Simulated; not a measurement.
# Run report: SrLa2Al2O7, density-of-states calculation (part 1 of 2)

- system: SrLa2Al2O7 (disordered cell, 24 atoms in the cell)
- method: DFT PBE, scalar-relativistic, plane waves, PAW, no spin polarisation

The structure derives from a Materials Project entry. It belongs to a series of runs on one base structure; here: the glass on a finer mesh. Figures and captions count atoms from 1; the log counts them from 0 in places.

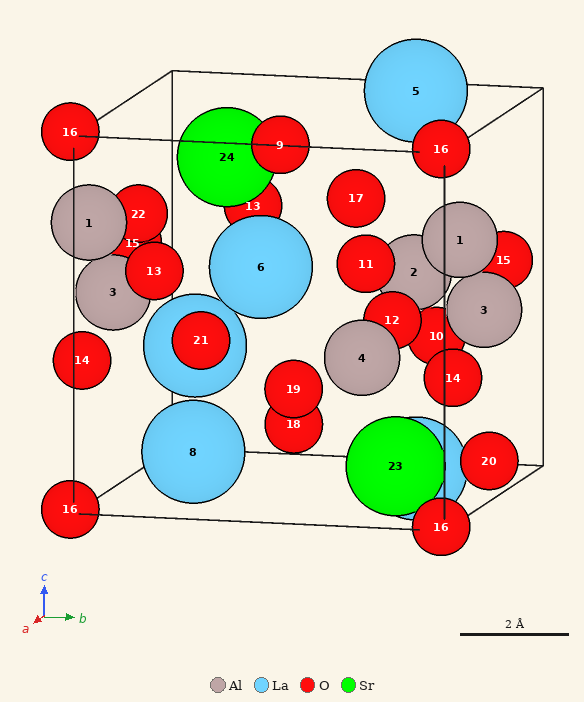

The structure as given in the input (spheres-only view of the cell of the calculation, seen slightly off an axis; atoms are numbered from 1 in the order of the input).

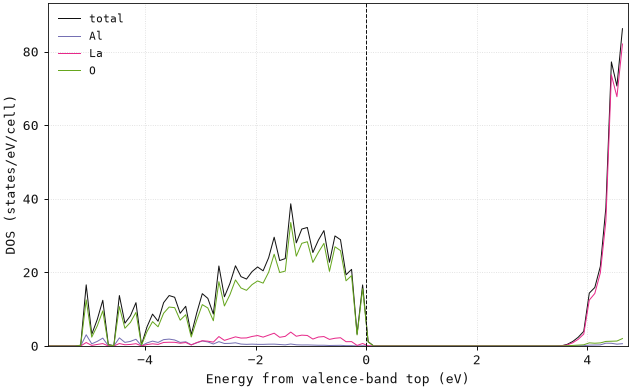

Density of states (projected on Löwdin-orthogonalised atomic shells), with energies from the valence-band top. There is a gap of 3.47 eV on the k-point mesh.

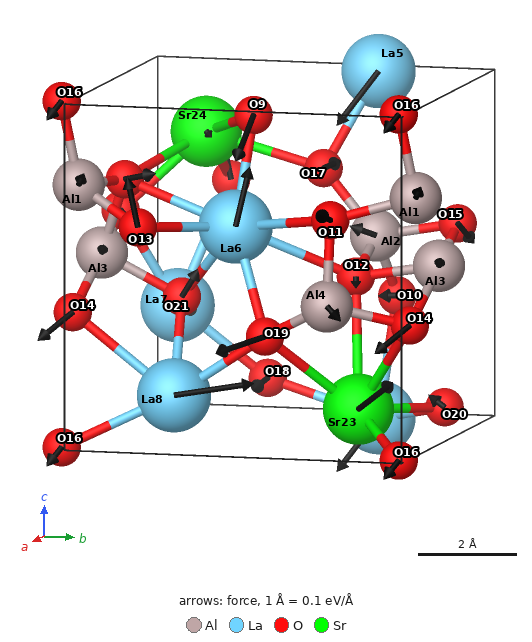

Forces on the atoms as black arrows (ball-and-stick view of the cell of the calculation, seen slightly off an axis; atoms are numbered from 1 in the order of the input). The largest act on La8 (0.17 eV/Å); O19 (0.15 eV/Å); Sr23 (0.14 eV/Å); La5 (0.14 eV/Å), among others. The geometry is not a stationary point of this energy.

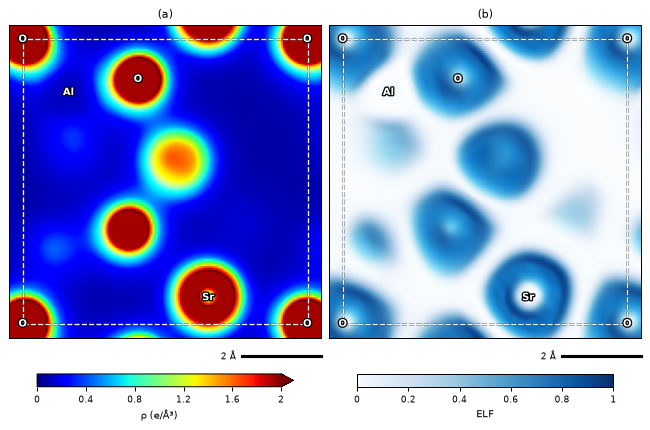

(a) valence charge density (pseudo); (b) ELF on the (100) plane of the calculation cell. Al–O (1.75 Å): the density is about 0.8 e/Å³ at the midpoint; the ELF is about 0.80 at the midpoint. Al–O (1.78 Å): the density is about 0.75 e/Å³ at the midpoint; the ELF is about 0.80 at the midpoint. Away from the nuclei the density in this plane falls to 0.008 e/Å³ at its lowest. The strong features right at Sr lie inside the PAW spheres (semicore, d or f shells) and say nothing about bonding. In a PAW calculation such maps are meaningful between the atoms, not at the nuclei.

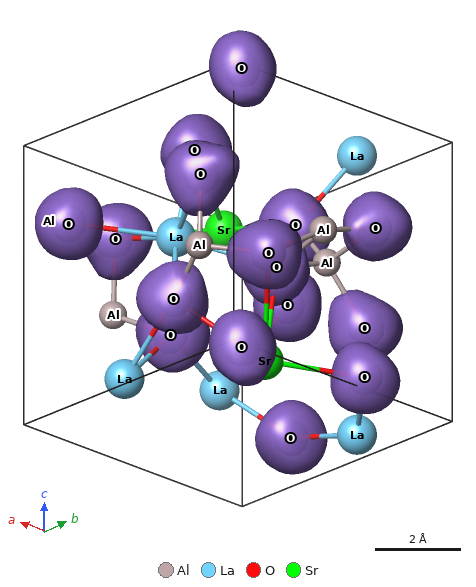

Isosurface of the ELF at 0.75 (purple), seen at an oblique angle. Core shells and regions of very low density are left out. Sticks mark near contacts. The outline is the calculation cell. Along the contacts the grid gives the following. Al–O (1.75 Å): the ELF is about 0.80 at the midpoint. La–O (2.23 Å): the ELF peaks at about 0.80 in the valence shell of O, 0.6 Å from its nucleus, and drops to about 0.30 between the two atoms.

The input and output of the run follow.

### Input
```yaml
crystal:
  lattice:
    - [7.1411759059, 0.0, 0.0]
    - [0.0, 7.1411759059, 0.0]
    - [0.0, 0.0, 7.1411759059]
  atoms:
    - { symbol: Al, position: [0.8990753704, 1.0145572711, 0.7540428935] }
    - { symbol: Al, position: [0.3215393896, 0.7369453036, 0.5552915959] }
    - { symbol: Al, position: [0.5881991465, -0.0027471921, 0.5144315513] }
    - { symbol: Al, position: [0.9253631103, 0.757964004, 0.4346564679] }
    - { symbol: La, position: [0.1422673489, 0.6947566128, 1.0035211517] }
    - { symbol: La, position: [0.7171824401, 0.4297239744, 0.6240868064] }
    - { symbol: La, position: [0.2188140059, 0.1197050362, 0.3156493828] }
    - { symbol: La, position: [0.7977094525, 0.269042886, 0.1413833166] }
    - { symbol: O, position: [0.6674406033, 0.4691633472, 0.9406410305] }
    - { symbol: O, position: [0.1620948458, 0.7556422718, 0.3603416163] }
    - { symbol: O, position: [-0.0732755651, 0.7685169262, 0.6842008365] }
    - { symbol: O, position: [0.5544368008, 0.7412371001, 0.4686121948] }
    - { symbol: O, position: [1.0026465308, 0.2185780021, 0.6531180204] }
    - { symbol: O, position: [0.8157506104, 0.9737844817, 0.3727180151] }
    - { symbol: O, position: [0.3334859608, 0.9823176474, 0.6011803867] }
    - { symbol: O, position: [0.9363842135, -0.0258047979, 0.9991932284] }
    - { symbol: O, position: [0.3069498015, 0.5773338934, 0.7414545441] }
    - { symbol: O, position: [0.1214909502, 0.3601225155, 0.1014336997] }
    - { symbol: O, position: [0.8416246384, 0.5511869132, 0.3279233721] }
    - { symbol: O, position: [0.3503387028, -0.0518741392, 0.0710200582] }
    - { symbol: O, position: [0.5370200873, 0.2203537589, 0.3886951497] }
    - { symbol: O, position: [0.660859722, 1.0852195341, 0.739778403] }
    - { symbol: Sr, position: [0.6404684421, 0.7728146742, 0.0989168172] }
    - { symbol: Sr, position: [0.3034284183, 0.2280060941, 0.8340275232] }
basis:
  ecutwfc: 420
kpoints:
  mp_grid: { grid: [2, 2, 2] }
hamiltonian:
  xc: pbe
scf:
  occupations: { method: gaussian, width: 0.05 }
  n_extra_bands: 168
output:
  forces: true
  stress: true
  eigenvalues: true
  populations: true
  dos: { projected: true, de: 0.05 }
  bader: true
  write_density: true
  write_potential: true
  elf: true
  volumetric_format: npy
```

Launch command:
```bash
dft run input.yaml --threads 8 --pin off --max-ram 14336MiB --backend cpu --events-out ev --progress --plain --runs-dir out
```

### Output
```
La: projections on atomic orbitals take those of the free atom [Kr 4d10] 4f0 5s2 5p6 5d1 6s2, of charge +0.00 (hamiltonian.pseudopotentials.projection_atoms); the dataset's partial waves leave at most 1.9e-5 of an orbital's norm unspanned inside its sphere
scf.n_extra_bands = 168 over 80 filled bands (N_el = 160.0): the run solves 248 bands
Engine: dft, x86_64-unknown-linux-gnu
Pseudopotentials: kind: paw
Pseudopotential: Al, paw, valence charge 3, recommended cutoff 420 eV (normal), Al.paw
Pseudopotential: La, paw, valence charge 11, recommended cutoff 420 eV (normal), La.paw
Pseudopotential: O, paw, valence charge 6, recommended cutoff 420 eV (normal), O.paw
Pseudopotential: Sr, paw, valence charge 10, recommended cutoff 420 eV (normal), Sr.paw
Functional definition: PBE
  parameter kappa = 0.804
  parameter beta = 0.06672455060314922
  exchange = pbe_x(kappa = kappa, mu = beta*pi^2/3)
  correlation = pbe_c(beta = beta)
Crystal: 24 atoms, lattice volume = 364.174 Å³
Basis set: ecut = 420 eV, 7123 PW (Γ), exchange–correlation on 96×96×96 points (8 copies of the dense FFT grid, shifted against one another)
Bands: 248, of which v1, the nominal top of the filled ones, is band 80 counted from 1 (79 counted from 0)
Symmetry: 1 space group operations
Space group: P1 (ITA 1), of the structure as read, at distance tolerance 7.1e-5 Å
k-points: 8
Non-local potential: Al, projectors of the file, l = 0: 2, l = 1: 2, l = 2: 1
Non-local potential: La, projectors of the file, l = 0: 3, l = 1: 2, l = 2: 2, l = 3: 3
Non-local potential: O, projectors of the file, l = 0: 2, l = 1: 2, l = 2: 1
Non-local potential: Sr, projectors of the file, l = 0: 3, l = 1: 2, l = 2: 2
PAW form: soft (Blöchl's): semilocal exchange-correlation on the pseudo side does not see the compensation charge
PAW one-centre angular grid: Al, 110 points (default); XC on 64 Gauss nodes
PAW one-centre angular grid: La, 590 points (default); XC on 64 Gauss nodes
PAW one-centre angular grid: O, 110 points (default); XC on 64 Gauss nodes
PAW one-centre angular grid: Sr, 110 points (default); XC on 64 Gauss nodes
Initial density: superposition of atomic densities (neutral atoms: chi_scale 0, normalization atom), corrected by the library's trained network
Initial wavefunctions: pseudopotential atomic-orbital guess
Functional: x = pbe(κ = 0.804, μ = 0.2195149727645171), c = pbe(β = 0.06672455060314922)
SCF iter   1: F=—  HF=-42220.267549 eV  |F-HF|=—  |Δ(HF+E_count)|=         —  Δρ=3.04e-3  dr2=3.12e-2  ethr=1.77e-3  ⟨swp⟩=6.0  Hψ=10356  notcnv=0  defer=748
preconditioner: auto → Resta (q_TF=auto, 2.379 Å⁻¹)  ε∞=2.2  [insulator: Δε(μ)=3.466 eV  Ē_g=21.942 eV  σ=0.050 eV  W_gap=1.00  n_scr=80 (ndim 8)  ℏωp=23.7 eV  f_vac=0.047  D(μ)=0.00/eV (n_scr^D=0)  ε∞_Penn≈2.2]
SCF iter   2: F=—  HF=-42220.276249 eV  |F-HF|=—  |Δ(HF+E_count)|=   8.70e-3  Δρ=2.09e-3  dr2=1.08e-2  ethr=1.95e-5  ⟨swp⟩=2.0  Hψ=2594  notcnv=0  defer=1036
SCF iter   3: F=—  HF=-42220.275860 eV  |F-HF|=—  |Δ(HF+E_count)|=   3.89e-4  Δρ=8.63e-4  dr2=1.93e-3  ethr=6.76e-6  ⟨swp⟩=2.0  Hψ=1215  notcnv=0  defer=1036
SCF iter   4: F=—  HF=-42220.277054 eV  |F-HF|=—  |Δ(HF+E_count)|=   1.19e-3  Δρ=3.72e-4  dr2=4.12e-4  ethr=1.20e-6  ⟨swp⟩=2.0  Hψ=1268  notcnv=0  defer=1036
SCF iter   5: F=—  HF=-42220.277120 eV  |F-HF|=—  |Δ(HF+E_count)|=   6.65e-5  Δρ=1.14e-4  dr2=4.91e-5  ethr=2.58e-7  ⟨swp⟩=2.0  Hψ=1159  notcnv=0  defer=1036
SCF iter   6: F=—  HF=-42220.277478 eV  |F-HF|=—  |Δ(HF+E_count)|=   3.58e-4  Δρ=5.31e-5  dr2=9.44e-6  ethr=3.07e-8  ⟨swp⟩=2.8  Hψ=2254  notcnv=0  defer=1082
SCF iter   7: F=—  HF=-42220.277485 eV  |F-HF|=—  |Δ(HF+E_count)|=   7.00e-6  Δρ=2.50e-5  dr2=2.04e-6  ethr=5.90e-9  ⟨swp⟩=2.0  Hψ=1225  notcnv=0  defer=1082
SCF iter   8: F=—  HF=-42220.277486 eV  |F-HF|=—  |Δ(HF+E_count)|=   5.45e-7  Δρ=1.04e-5  dr2=3.45e-7  ethr=1.27e-9  ⟨swp⟩=2.0  Hψ=1371  notcnv=0  defer=1089
SCF iter   9: F=-42220.277486 eV  HF=-42220.277486 eV  |F-HF|=2.90e-8  |Δ(HF+E_count)|=   2.52e-7  Δρ=3.97e-6  dr2=5.32e-8  ethr=6.25e-11  ⟨swp⟩=18.9  Hψ=17499  notcnv=0
SCF 1 converged in 9 iterations: F = -42220.277486 eV  dr2 = 5.32e-8
  greatest PAW one-centre occupation: 0.987 electrons in one spin orbital (limit 2), on the Sr atom at site 23 (counted from 0), in its partial waves of l = 0
SCF converged after 9 iterations
Free energy (F): -42220.277486 eV
Harris-Foulkes:  -42220.277486 eV  (|F-HF|=2.90e-8)
Internal energy: -42220.277486 eV  (E = F + TS)
E sigma→0 (E₀):  -42220.277486 eV
Fermi energy:    8.959206 eV
--- Per-component energies (eV) ---
  E_band       = -346.427905
  E_kinetic    = 3834.256071
  E_local      = -8058.790890  (includes V_loc(G=0)·N_el)
  E_nonlocal   = 1500.603263
  E_hartree    = 2801.330402
  E_xc         = -2112.324319
  E_vxc        = -2369.218113  (∫ρ·V_xc dr)
  E_paw        = -31142.452959  (= ΣΔE_a)
  E_vpaw       = -855.976018  (= ΣTr[D̂ρ^β])
  E_aug_tail   = 0.034295  (compensation charges beyond the density's cutoff)
  E_ewald      = -9042.933349
  E_smearing   = -0.000000  (= −TS)
  E_closure    = 0.000000  (closes the sum)
  Σ components = -42220.277486   (vs F -42220.277486, Δ=0.00e0)
--- Forces (eV/Å), atoms counted from 1 ---
  atom   1  Al    -0.02509243     0.00429286     0.02039847
  atom   2  Al     0.02890568    -0.04901508     0.02176321
  atom   3  Al    -0.02205569    -0.00199814     0.01316026
  atom   4  Al     0.00521869     0.03192482    -0.03002186
  atom   5  La     0.02903731    -0.08127129    -0.11250163
  atom   6  La    -0.03973722     0.01912307     0.11928711
  atom   7  La    -0.07722307     0.01824667    -0.02141730
  atom   8  La    -0.05644586     0.15463814     0.02273381
  atom   9  O      0.11656988    -0.00574500    -0.07990984
  atom  10  O     -0.00196861    -0.04220943    -0.00298714
  atom  11  O      0.10657321     0.00760456     0.02562521
  atom  12  O      0.00648243     0.00200958    -0.02430942
  atom  13  O      0.00573339    -0.02123220     0.10453371
  atom  14  O      0.06765616    -0.05663458    -0.05222918
  atom  15  O     -0.04895235     0.02213936    -0.04795589
  atom  16  O      0.03401404    -0.02312498    -0.03629651
  atom  17  O     -0.05779633     0.02101985     0.00834000
  atom  18  O      0.10141462    -0.00096078    -0.00837232
  atom  19  O     -0.07421915    -0.12560795    -0.05016279
  atom  20  O     -0.00599127    -0.03676132     0.02368924
  atom  21  O      0.00525029     0.03901393     0.06098412
  atom  22  O      0.02821903     0.07404969     0.01865154
  atom  23  Sr    -0.13248258     0.03700770     0.03838195
  atom  24  Sr     0.00685066     0.01348819    -0.01133228
  max |Σ_I F_I| component: 5.24e-5 eV/Å
--- Stress (GPa, compression-positive) ---
        4.733914       0.416221       1.021533
        0.416220      -3.929250       1.275097
        1.021524       1.275094       0.159329
  P = ⅓ Tr σ = 0.3213 GPa (3.213 kbar)
--- Band table (eV; the first three rows and the last of 8) ---
```

Time and hardware: the PBE single point behind this (24 atoms in its input) took 32 s on 8 threads of AMD EPYC 7B13 (Zen 3), with a peak memory of 2.7 GiB. The host was shared, and the program was a development build.
